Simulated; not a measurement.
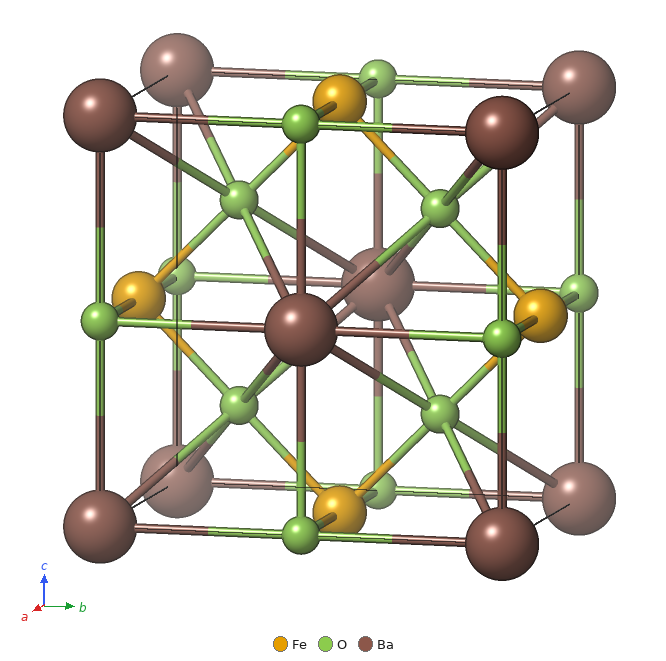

The image is a ball-and-stick drawing of a crystal, viewed slightly off an axis. The parallelepiped is the cell (the run's own, in a reduced setting).

```
CELL_PARAMETERS angstrom
0.00000 3.99981 0.00000
3.99981 0.00000 3.99981
3.99981 0.00000 -3.99981
ATOMIC_POSITIONS crystal
Fe 0.50000 0.00000 0.50000
Fe 0.50000 0.50000 0.00000
O 0.50000 0.25000 0.25000
O 0.50000 0.75000 0.75000
O 0.50000 0.25000 0.75000
O 0.50000 0.75000 0.25000
O 0.00000 0.00000 0.50000
O 0.00000 0.50000 0.00000
Ba 0.00000 0.00000 0.00000
Ba 0.00000 0.50000 0.50000
```

Method used: DFT, PAW plane waves, r2SCAN. It ran with a cutoff energy of 500 eV, k-points about 0.28 Å⁻¹ apart, tetrahedron occupations, collinear spins.

> What magnetic order and moments does the run give?

In the lowest state found: ferromagnetic (within this cell). Site moments: 2 Fe +3.4 μB. The net spin moment of the whole cell is 8.0 μB, including what lies between the atoms and on sites without an arrow.

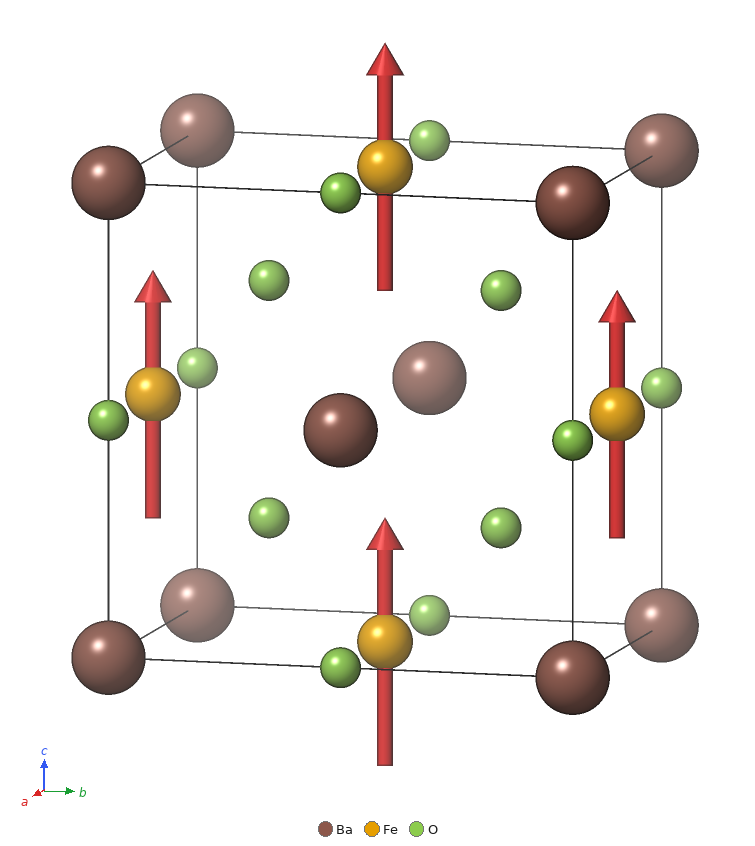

Arrows are the site magnetic moments above 0.25 μB (those induced on non-metal atoms are left out); longer means larger, and red and blue are up and down (without spin-orbit coupling the axis itself is arbitrary).

The picture shows a structure as deposited in the Crystallography Open Database, scaled to 98.5 % of the listed volume; the geometry isn't optimised. A calculation with the program used it as input.

Timing: the run behind this (10 atoms in its input) needed 67 s of wall time on 2 threads (processor not recorded). The program was a development build.
